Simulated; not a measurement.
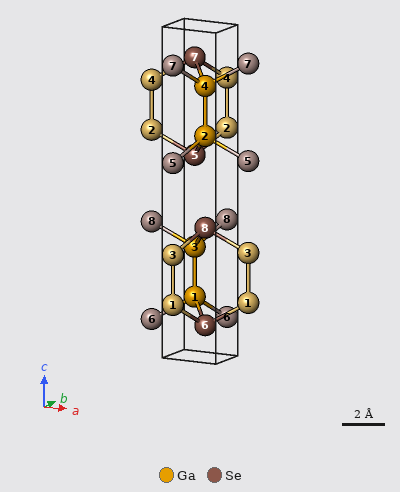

The structure as given in the input (ball-and-stick view of the cell of the calculation, seen slightly off an axis; neighbours outside the cell are drawn fainter; atoms are numbered from 1 in the order of the input). Near neighbours in the crystal (not all of them lie inside the picture): Ga has 1 Ga at 2.43 Å and 3 Se at 2.46 Å; Se has 3 Ga at 2.46 Å.

## Single-point calculation of GaSe

The run: single-point calculation of GaSe (8 atoms in the cell). Method and program: DFT, r2SCAN, plane waves, PAW.

The structure derives from an entry of the Crystallography Open Database. The run did not end well. The geometry comes from this level: r2scan-rvv10. It belongs to a series of runs on one base structure; here: drawn settings. Figures and captions count atoms from 1; the log counts them from 0 in places.

## The input
```yaml
crystal:
  lattice:
    - [3.7538612307, 0.0, 0.0]
    - [-1.8769306153, 3.2509391881, 0.0]
    - [0.0, 0.0, 16.1141079292]
  atoms:
    - { symbol: Ga, position: [0.3333333333, 0.6666666667, 0.1745425018] }
    - { symbol: Ga, position: [0.6666666667, 0.3333333333, 0.6745425018] }
    - { symbol: Ga, position: [0.3333333333, 0.6666666667, 0.3254574982] }
    - { symbol: Ga, position: [0.6666666667, 0.3333333333, 0.8254574982] }
    - { symbol: Se, position: [0.3333333333, 0.6666666667, 0.6026783695] }
    - { symbol: Se, position: [0.6666666667, 0.3333333333, 0.1026783695] }
    - { symbol: Se, position: [0.3333333333, 0.6666666667, 0.8973216305] }
    - { symbol: Se, position: [0.6666666667, 0.3333333333, 0.3973216305] }
kpoints:
  mp_grid: { grid: [6, 6, 2] }
hamiltonian:
  xc: r2scan
scf:
  occupations: { method: fixed }
output:
  optics:
    e_range: [2, 10]
    de: 0.2
    sigma: 0.25
    scissors: 0
    scheme: gaussian
    bands: { spectra_wanted_up_to: 10 }
  write_density: true
  write_potential: true
  elf: true
  volumetric_format: npy
```

Run as:
```bash
dft run input.yaml --threads 4 --pin off --max-ram 5529MiB --backend cpu --events-out ev --progress --plain --runs-dir out
```

## The program's output
```
Engine: dft, aarch64-unknown-linux-gnu
Pseudopotentials: kind: paw
Pseudopotential: Ga, paw, valence charge 13, recommended cutoff 500 eV (meta_gga), Ga.paw
Pseudopotential: Se, paw, valence charge 16, recommended cutoff 500 eV (meta_gga), Se.paw
Functional definition: r2SCAN
  parameter k0 = 0.174
  parameter k1 = 0.065
  parameter a1 = 4.9479
  exchange = r2scan_x(k0 = k0, k1 = k1, a1 = a1)
  correlation = r2scan_c
Crystal: 8 atoms, lattice volume = 196.650 Å³
Basis set: ecut = 500 eV, 4967 PW (Γ), exchange–correlation on 120×120×480 points (64 copies of the dense FFT grid, shifted against one another)
Bands: 70, of which v1, the nominal top of the filled ones, is band 58 counted from 1 (57 counted from 0)
Symmetry: 24 space group operations
Space group: P63/mmc (ITA 194), of the structure as read, at distance tolerance 5.8e-5 Å
k-points: 14 of 72
Non-local potential: Ga, projectors of the file, l = 0: 2, l = 1: 2, l = 2: 3, l = 3: 1
Non-local potential: Se, projectors of the file, l = 0: 2, l = 1: 2, l = 2: 3, l = 3: 1
PAW form: soft (Blöchl's): semilocal exchange-correlation on the pseudo side does not see the compensation charge
PAW frozen core: Ga, regenerated for the run's functional (the file was generated under x = pbe(κ = 0.804, μ = 0.2195149727645171), c = pbe(β = 0.06672455060314922))
PAW frozen core: Se, regenerated for the run's functional (the file was generated under x = pbe(κ = 0.804, μ = 0.2195149727645171), c = pbe(β = 0.06672455060314922))
PAW one-centre angular grid: Ga, 590 points (default); XC on 160 Gauss nodes
PAW one-centre angular grid: Se, 590 points (default); XC on 160 Gauss nodes
Initial density: superposition of atomic densities (neutral atoms: chi_scale 0, normalization atom), corrected by the library's trained network
Initial wavefunctions: pseudopotential atomic-orbital guess
Functional: x = r2scan, c = r2scan; τ floored in thin density (d = 2e-4 eV/Å³)
SCF iter   1: F=—  HF=-37079.041153 eV  |F-HF|=—  |Δ(HF+E_count)|=         —  Δρ=7.95e-3  dr2=6.11e-2  dr2_τ=1.98e-2  ethr=1.77e-3  ⟨swp⟩=4.9  Hψ=3032  notcnv=0  defer=135
preconditioner: auto → Resta (q_TF=auto, 2.499 Å⁻¹)  ε∞=3.2  [insulator: Δε(μ)=1.449 eV  Ē_g=15.492 eV  n_scr=66 (ndim 8)  ℏωp=23.1 eV  f_vac=0.110  ε∞_Penn≈3.2]
SCF iter   2: F=—  HF=-37079.081295 eV  |F-HF|=—  |Δ(HF+E_count)|=   4.01e-2  Δρ=2.35e-3  dr2=1.09e-2  dr2_τ=2.13e-4  ethr=5.27e-5  ⟨swp⟩=2.8  Hψ=1714  notcnv=0  defer=139
SCF iter   3: F=—  HF=-37079.080903 eV  |F-HF|=—  |Δ(HF+E_count)|=   3.92e-4  Δρ=1.73e-3  dr2=3.01e-3  dr2_τ=3.74e-5  ethr=9.42e-6  ⟨swp⟩=2.1  Hψ=1438  notcnv=0  defer=140
SCF iter   4: F=—  HF=-37079.081045 eV  |F-HF|=—  |Δ(HF+E_count)|=   1.42e-4  Δρ=3.34e-4  dr2=1.75e-4  dr2_τ=7.20e-6  ethr=2.60e-6  ⟨swp⟩=3.0  Hψ=1435  notcnv=0  defer=140
SCF iter   5: F=—  HF=-37079.081086 eV  |F-HF|=—  |Δ(HF+E_count)|=   4.03e-5  Δρ=1.02e-4  dr2=1.48e-5  dr2_τ=3.91e-7  ethr=1.51e-7  ⟨swp⟩=2.0  Hψ=1678  notcnv=0  defer=105
SCF iter   6: F=—  HF=-37079.081092 eV  |F-HF|=—  |Δ(HF+E_count)|=   6.27e-6  Δρ=3.07e-5  dr2=2.06e-6  dr2_τ=3.29e-8  ethr=1.27e-8  ⟨swp⟩=2.0  Hψ=1663  notcnv=0  defer=105
SCF iter   7: F=—  HF=-37079.081111 eV  |F-HF|=—  |Δ(HF+E_count)|=   1.87e-5  Δρ=5.72e-6  dr2=9.13e-8  dr2_τ=9.20e-10  ethr=1.77e-9  ⟨swp⟩=2.9  Hψ=1647  notcnv=0  defer=105
SCF iter   8: F=—  HF=-37079.081111 eV  |F-HF|=—  |Δ(HF+E_count)|=   6.97e-8  Δρ=1.41e-6  dr2=5.16e-9  dr2_τ=4.04e-11  ethr=7.87e-11  ⟨swp⟩=2.0  Hψ=1398  notcnv=0  defer=105
SCF iter   9: F=—  HF=-37079.081111 eV  |F-HF|=—  |Δ(HF+E_count)|=   3.57e-9  Δρ=2.49e-7  dr2=1.57e-10  dr2_τ=4.45e-12  ethr=4.45e-12  ⟨swp⟩=2.0  Hψ=1127  notcnv=0  defer=105
SCF iter  10: F=—  HF=-37079.081111 eV  |F-HF|=—  |Δ(HF+E_count)|=  1.02e-10  Δρ=1.58e-7  dr2=5.84e-11  dr2_τ=7.57e-13  ethr=1.00e-12  ⟨swp⟩=2.7  Hψ=1394  notcnv=0  defer=105
SCF iter  11: F=-37079.081111 eV  HF=-37079.081111 eV  |F-HF|=1.46e-11  |Δ(HF+E_count)|=    0.00e0  Δρ=2.77e-8  dr2=2.69e-12  dr2_τ=4.61e-14  ethr=1.00e-12  ⟨swp⟩=7.9  Hψ=3841  notcnv=0
SCF 1 converged in 11 iterations: F = -37079.081111 eV  dr2 = 2.69e-12
  greatest PAW one-centre occupation: 1.000 electrons in one spin orbital (limit 2), on the Se atom at site 6 (counted from 0), in its partial waves of l = 2
```

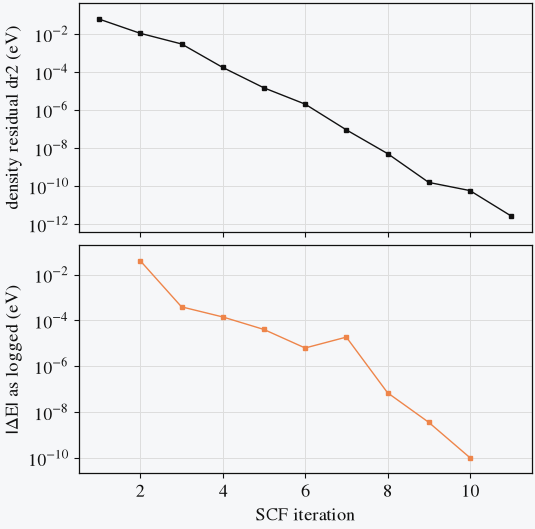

Convergence of the self-consistent field: density residual dr2 and size of the energy change against the SCF iteration. The run ended after 11 iterations.

```
NSCF: frozen V_eff on 14 k-points
Optics k sum: 0 of 14 k-points
```

## Outcome

```tsv
quantity	value
outcome	stopped at the time limit
space group (tolerance 0.01 Å)	P6₃/mmc (194)
hardware	4 threads of Arm Neoverse N1, 98 GiB of memory available, shared host
wall time	2.1 min (CPU time 7.2 min)
peak memory	1.9 GiB
```

Settings chosen away from the usual ones: drawn settings. The run was cut off by its time limit, so the output is incomplete.
